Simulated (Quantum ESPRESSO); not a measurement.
# CdF2: 7 runs along one coordinate

System: CdF2 (Fm-3m, 3 atoms in the cell).
Method: Kohn-Sham DFT of a periodic cell, PBE, SSSP 1.3 efficiency PBE, no spin polarisation (Quantum ESPRESSO 7.5).

The 7 runs differ only in the geometry, by an even scaling of the cell at fixed fractional positions. The structure derives from an entry of the Crystallography Open Database.

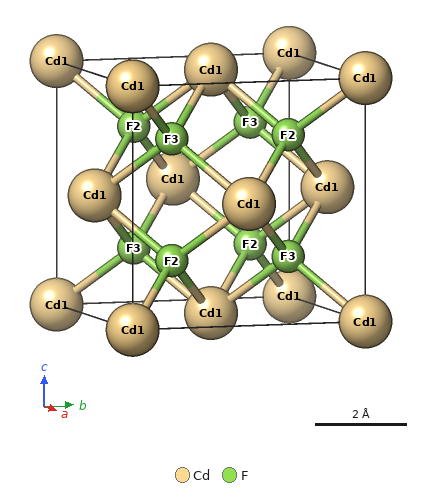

Figure 1. The structure of run 4 (ball-and-stick view of the cell 4 times as large as that of the calculation, set on its symmetry axes, seen slightly off an axis; atoms are numbered from 1 in the order of the input). An atom can appear more than once, as a periodic image.

## Input of run 4
```
&CONTROL
  calculation = 'scf'
  prefix = 'pwscf'
  outdir = './tmp'
  pseudo_dir = './pseudo'
  tstress = .true.
  disk_io = 'nowf'
/
&SYSTEM
  ibrav = 0
  nat = 3
  ntyp = 2
  ecutwfc = 60
  ecutrho = 480
  nbnd = 20
  occupations = 'smearing'
  smearing = 'fd'
  degauss = 0.00367493
/
&ELECTRONS
  conv_thr = 6d-10
  electron_maxstep = 120
  mixing_beta = 0.5
/
ATOMIC_SPECIES
Cd   112.4140 Cd.pbe-dn-rrkjus_psl.0.3.1.UPF
F     18.9984 f_pbe_v1.4.uspp.F.UPF
CELL_PARAMETERS angstrom
   0.0000000000    2.6940000000    2.6940000000
   2.6940000000    0.0000000000    2.6940000000
   2.6940000000    2.6940000000    0.0000000000
ATOMIC_POSITIONS crystal
Cd     0.0000000000    0.0000000000    0.0000000000
F      0.7500000000    0.7500000000    0.7500000000
F      0.2500000000    0.2500000000    0.2500000000
K_POINTS automatic
9 9 9 0 0 0
```

Command:
```bash
OMP_NUM_THREADS=1 mpirun -n 2 pw.x -nk 2 -in pw.in > pw.out
```

Run 6 differs from it as follows:
```diff
-   0.0000000000    2.6940000000    2.6940000000
-   2.6940000000    0.0000000000    2.6940000000
-   2.6940000000    2.6940000000    0.0000000000
+   0.0000000000    2.7294514339    2.7294514339
+   2.7294514339    0.0000000000    2.7294514339
+   2.7294514339    2.7294514339    0.0000000000
```

## Results, with one run withheld

| run | volume per atom (Å³) | free energy per atom, from the lowest run given (meV) | pressure (GPa) | gap on the mesh (eV) |
| --- | --- | --- | --- | --- |
| 1 | 12.253 | 62.10 | 14.55 | 3.29 |
| 2 | 12.513 | 40.96 | 11.33 | 3.22 |
| 3 | 12.774 | 24.80 | 8.45 | 3.15 |
| 4 | 13.035 | 13.06 | 5.88 | 3.08 |
| 5 | 13.295 | 5.28 | 3.57 | 3.01 |
| 6 | 13.556 | ? | ? | ? |
| 7 | 13.817 | 0.00 | −0.33 | 2.87 |

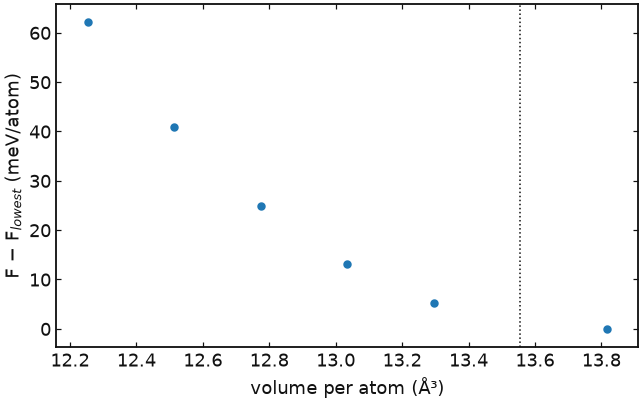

Figure 2. Free energy per atom of the runs given; the dotted line marks run 6.

Fit the runs given and predict run 6.

A cubic polynomial in V^(−2/3) (the Birch–Murnaghan form), fitted to the 6 runs given, misses them by at most 0.02 meV per atom. With x = V^(−2/3) − 0.18151 Å⁻², it reads F = 17.198 + 4622.5 x + 3.1639e+05 x² + 8.4727e+05 x³ (meV per atom). At run 6 it gives 1.06 meV per atom, and the run itself gives 1.05. The slope of the fit gives a pressure −dF/dV of 1.59 GPa there, and the run prints 1.51 GPa. The two needn't agree exactly: the fit is approximate, and the printed stress carries an error of its own. The fit has its minimum at 13.780 Å³ per atom, where V d²F/dV² gives 93 GPa: the bulk modulus at this level, since symmetry fixes the shape and the positions. The gap on the mesh goes, without turning, from 3.29 eV in run 1 to 2.87 eV in run 7; run 6 has 2.94 eV. These are gaps of this functional on this mesh, which can miss the band edges; they aren't the measured gap.

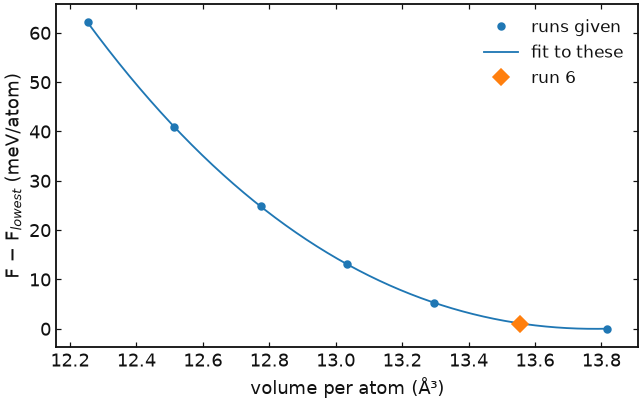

Figure 3. The fit and the withheld run.

## Some lines of the output (run 6)
```
[...]
     number of k points=    35  Fermi-Dirac smearing, width (Ry)=  0.0037
     total energy              =    -219.54874863 Ry
     total energy              =    -219.62977721 Ry
     total energy              =    -219.64304901 Ry
     total energy              =    -219.64352704 Ry
     total energy              =    -219.64356674 Ry
     total energy              =    -219.64356938 Ry
     total energy              =    -219.64356953 Ry
     total energy              =    -219.64356958 Ry
     the Fermi energy is     5.8521 ev
!    total energy              =    -219.64356958 Ry
     The total energy is F=E-TS. E is the sum of the following terms:
     Computing stress (Cartesian axis) and pressure
          total   stress  (Ry/bohr**3)                   (kbar)     P=       15.15
```

Timing: 7 timed runs behind this (PBE single point; inputs of 3 atoms) took 12 to 15 s of wall time each (median 13 s), on 2 MPI ranks of Intel Xeon 6975P-C (Granite Rapids). The hosts were shared, so the times are rough.
